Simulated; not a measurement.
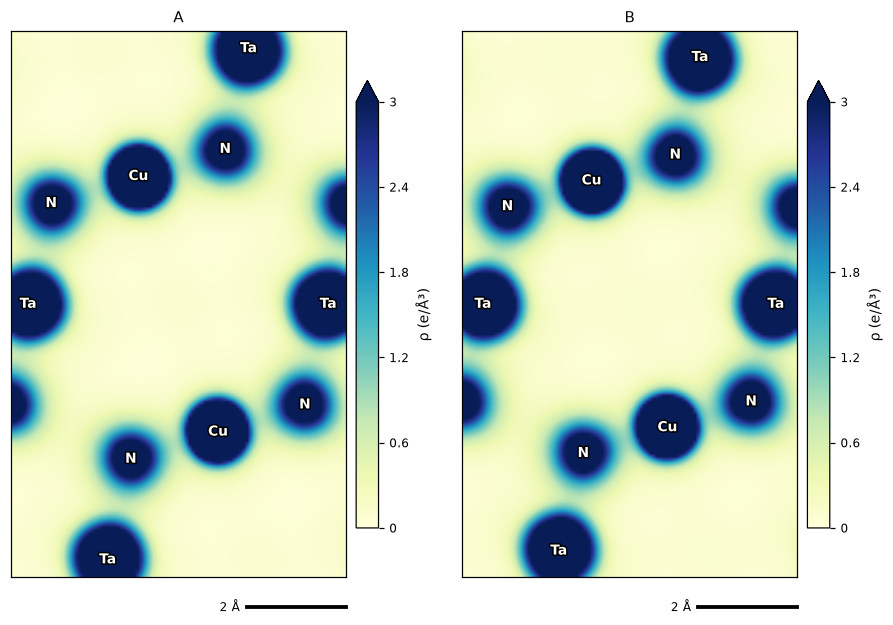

TaCuN2. The valence pseudo-density of two cells that differ in size and shape, on the (101̄) plane of each (indices in the axes of the calculation cell), at one length scale and on one colour scale; one has 11.3 and the other 12.4 Å³ an atom.

Space group R-3m; computed without spin polarisation.

All numbers below come from an electronic-structure code, DFT r2SCAN, scalar-relativistic, plane waves, PAW.

In a PAW calculation such maps are meaningful between the atoms, not at the nuclei.

The larger cell:

```yaml
crystal:
  lattice:
    - [3.13600, 0.00000, 0.00000]
    - [-1.56800, 0.90529, 5.81267]
    - [1.56800, -2.71586, 0.00000]
  atoms:
    - { symbol: Ta, position: [0.50000, 0.50000, 0.50000] }
    - { symbol: Cu, position: [0.00000, 0.00000, 0.00000] }
    - { symbol: N, position: [0.10606, 0.31817, 0.10606] }
    - { symbol: N, position: [0.89394, 0.68183, 0.89394] }
```

The smaller cell: a = 3.025 Å, b = 5.943 Å, c = 3.025 Å, α = 104.74°, β = 60.00°, γ = 104.74°.

Which is the denser cell? Describe the effect of the change.

Panel B is the smaller cell, by 9 % in volume. From the larger cell to the smaller, Ta–N goes from 2.10 to 2.04 Å, and the density at its midpoint from 0.76 to 0.85 e/Å³; Cu–N goes from 1.85 to 1.78 Å, and the density at its midpoint from 0.88 to 1 e/Å³; the pressure goes from −0.3 to 25 GPa; the Kohn–Sham gap goes from 0.74 eV to 0.51 eV.

Wall time of the runs with 4 atoms in the input: r2SCAN fixed-volume relaxation, 3.1 min; r2SCAN relaxation, 4 min. They ran on one thread of Arm Neoverse V1. Launch command: `dft run input.yaml --threads 1 --pin off --max-ram 2560MiB --backend cpu --events-out ev --progress --plain --runs-dir out`. This isn't a like-for-like benchmark. The hosts were shared with other jobs. The program was a development build.
